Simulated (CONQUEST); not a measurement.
**A series of single points on TaN**

System: TaN (P-6m2, 4 atoms in the cell).
Method: Kohn-Sham DFT of a periodic cell, PBE, PseudoDojo NC PBE, no spin polarisation (CONQUEST 1.3).

The 7 runs differ only in the geometry, by an even scaling of the cell at fixed fractional positions. The structure derives from an entry of the Crystallography Open Database.

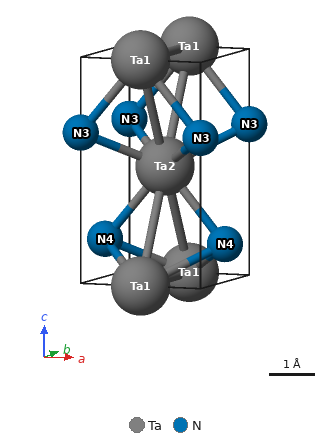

Figure 1. The structure of run 4 (ball-and-stick view of the cell of the calculation, seen slightly off an axis; atoms are numbered from 1 in the order of the input).

## Input of run 4
```
IO.Title TaN
IO.Coordinates coords.dat
IO.FractionalAtomicCoords T
IO.Iprint 2
IO.Iprint_init 1
General.NumberOfSpecies 2
General.PseudopotentialType hamann
AtomMove.TypeOfRun static
AtomMove.FullStress T
Grid.PointsAlongX 32
Grid.PointsAlongY 32
Grid.PointsAlongZ 60
DM.SolutionMethod diagon
Diag.MPMesh T
Diag.GammaCentred T
Diag.MPMeshX 9
Diag.MPMeshY 9
Diag.MPMeshZ 5
Diag.kT 0.00183747
minE.SCTolerance 1e-6
SC.MaxIters 100
IO.AtomChargeOutput T
%block ChemicalSpeciesLabel
1 180.950 Ta
2 14.010 N
%endblock
```

Command:
```bash
OMP_NUM_THREADS=1 Conquest
```

Lattice vectors (Å) and fractional positions of run 4:
```
   2.883000    0.000000    0.000000
   0.000000    2.938000    0.000000
   0.000000    0.000000    5.088765
Ta  0.500000  0.000000  0.000000
Ta  0.500000  0.500000  0.500000
N   0.000000  0.000000  0.666667
N   0.000000  0.500000  0.166667
```

Run 6 has the same physical settings and fractional positions; its lattice vectors (Å) are:
```
   2.920939    0.000000    0.000000
   0.000000    2.976662    0.000000
   0.000000    0.000000    5.155730
```

## Results, with one run withheld

```csv
run,volume per atom (Å³),"free energy per atom, from the lowest run given (meV)",pressure (GPa)
1,10.129,85.40,33.78
2,10.345,46.94,23.59
3,10.560,21.07,15.21
4,10.776,5.64,8.03
5,10.991,0.00,0.68
6,11.207,?,?
7,11.422,14.94,−11.16
```

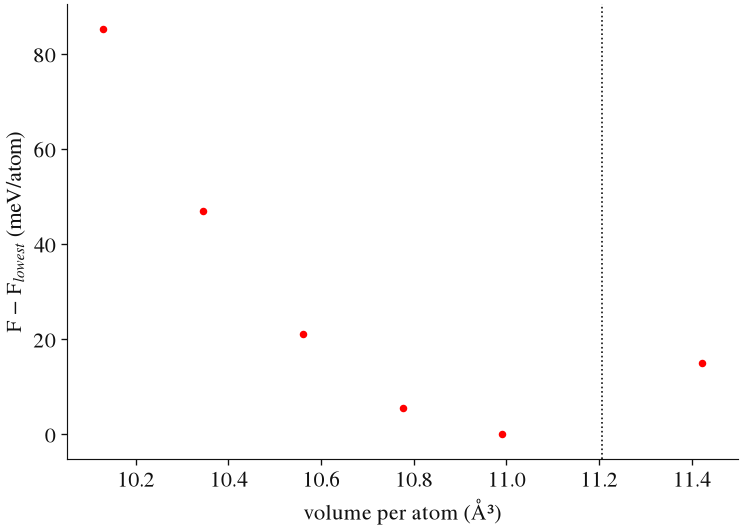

Figure 2. Free energy per atom of the runs given; the dotted line marks run 6.

Estimate the energy of run 6 from the others.

A cubic polynomial in V^(−2/3) (the Birch–Murnaghan form), fitted to the 6 runs given, misses them by at most 0.14 meV per atom. With x = V^(−2/3) − 0.20607 Å⁻², it reads F = 10.466 + 5144.2 x + 6.3458e+05 x² + 42365 x³ (meV per atom). At run 6 it gives 3.49 meV per atom, and the run itself gives 3.63. The slope of the fit gives a pressure −dF/dV of −5.63 GPa there, and the run prints −5.77 GPa. The two needn't agree exactly: the fit is approximate, and the printed stress carries an error of its own. The fit has its minimum at 11.013 Å³ per atom, where V d²F/dV² gives 335 GPa. Cell shape and fractional positions are held, so this is the stiffness under even scaling; the relaxed bulk modulus wasn't computed.

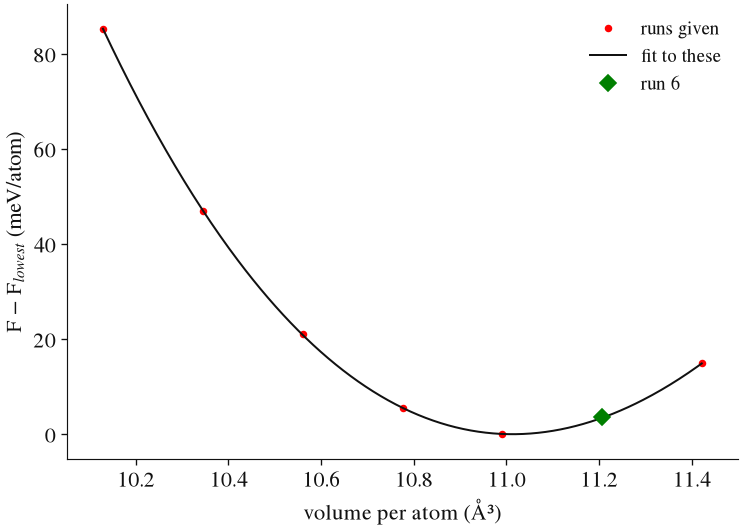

Figure 3. The fit and the withheld run.

## Some lines of the output (run 6)
```
[...]
          DFT Total Energy                 :      -151.080437453564912 Ha
          Free Energy (E-TS)               :      -151.080930346400862 Ha
          DFT Total Energy                 :      -151.080008686045630 Ha
          Free Energy (E-TS)               :      -151.080653465286645 Ha
          DFT Total Energy                 :      -151.080581782389658 Ha
          Free Energy (E-TS)               :      -151.080649568832911 Ha
          DFT Total Energy                 :      -151.080593248398316 Ha
          Free Energy (E-TS)               :      -151.080649445251538 Ha
          DFT Total Energy                 :      -151.080593251581377 Ha
          Free Energy (E-TS)               :      -151.080649128593024 Ha
          DFT Total Energy                 :      -151.080592962318320 Ha
      | Free Energy as E-TS      =      -151.080649128593024 Ha
      |* DFT total energy        =      -151.080592962318320 Ha
    force: Average pressure:     -5.77074667 GPa
```

Notes: Spin–orbit coupling is left out, which matters for Ta. With a small basis of atomic orbitals these values can differ much from converged plane-wave results.

Cost: 7 timed runs behind this (PBE equation of state) took 4.5 to 5.3 min of wall time each (median 4.7 min), on one thread of Intel Xeon Platinum 8259CL (Skylake/Cascade Lake). The hosts were shared with other jobs, which can slow a run.
